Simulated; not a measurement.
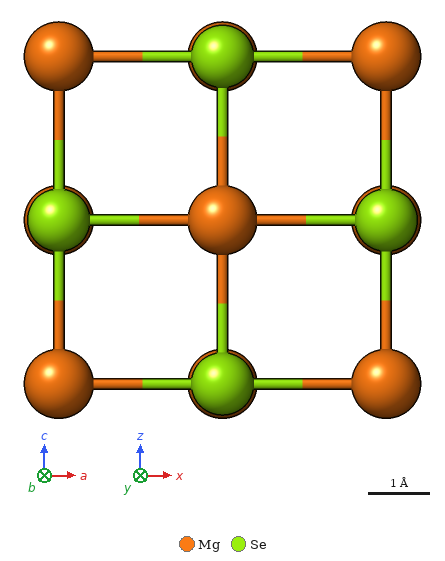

A crystal of MgSe (Fm-3m): the ratio of the cell's length along z to its lengths across, counted as 1 for the reference, is changed at fixed volume (a tetragonal or Bain path), with the atoms kept at their fractional coordinates. x, y and z are the Cartesian axes of the input. The picture shows the reference cell. A ball-and-stick model of the conventional cell (4 times the calculation's cell), seen along the b axis. Lengths and directions refer to the drawn axes.

Level of theory: DFT r2SCAN, scalar-relativistic, plane waves, PAW. (plane-wave cutoff 500 eV; k-point mesh 10 × 10 × 10; occupations gaussian; smearing width 0.05 eV; no spin polarisation). Energies (free energies at the smearing named) are counted from the cell as listed in its source, which wasn't relaxed.

Input
```yaml
crystal:
  lattice:
    - [0.0, 2.7255, 2.7255]
    - [2.7255, 0.0, 2.7255]
    - [2.7255, 2.7255, 0.0]
  atoms:
    - { symbol: Mg, position: [0.0, 0.0, 0.0] }
    - { symbol: Se, position: [0.5, 0.5, 0.5] }
basis:
  ecutwfc: 500
kpoints:
  mp_grid: { grid: [10, 10, 10] }
hamiltonian:
  xc: r2scan
scf:
  occupations: { method: gaussian, width: 0.05 }
output:
  forces: true
  stress: true
  eigenvalues: true
```

What energies does the calculation give (the relative ratio: 0.650, 0.707, 0.780, 0.850, 0.920, 0.960, 1.000, 1.100, 1.200, 1.300, 1.414, 1.500)?

Answer.
```tsv
axial ratio over its reference value	energy change (meV/atom)
0.650	1406
0.707	780
0.780	338
0.850	126
0.920	30
0.960	7
1.000	0
1.100	33
1.200	117
1.300	239
1.414	421
1.500	588
```

The lowest computed point lies at the relative ratio 1.00 (0 meV/atom). The end points stand at 1406 meV/atom (0.65) and 588 meV/atom (1.50). The unrelaxed reference is under a pressure of 0.8 GPa. The distortion takes the space group from Fm-3m to I4/mmm. At the relative ratio 1.50 the cell of the drawing goes a 5.451 → 4.762 Å, b 5.451 → 4.762 Å, c 5.451 → 7.143 Å.

The computed profile:

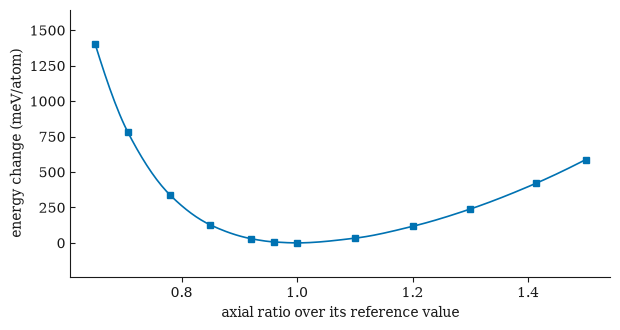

Run times: 12 of the runs behind this (r2SCAN single point; inputs of 2 atoms) took 4.8 to 13 s of wall time each (median 9.6 s), on one thread of Arm Neoverse V1. Launch command: `dft run input.yaml --threads 1 --pin off --max-ram 2560MiB --backend cpu --events-out ev --progress --plain --runs-dir out`. The hosts were shared with other jobs. The program was a development build.
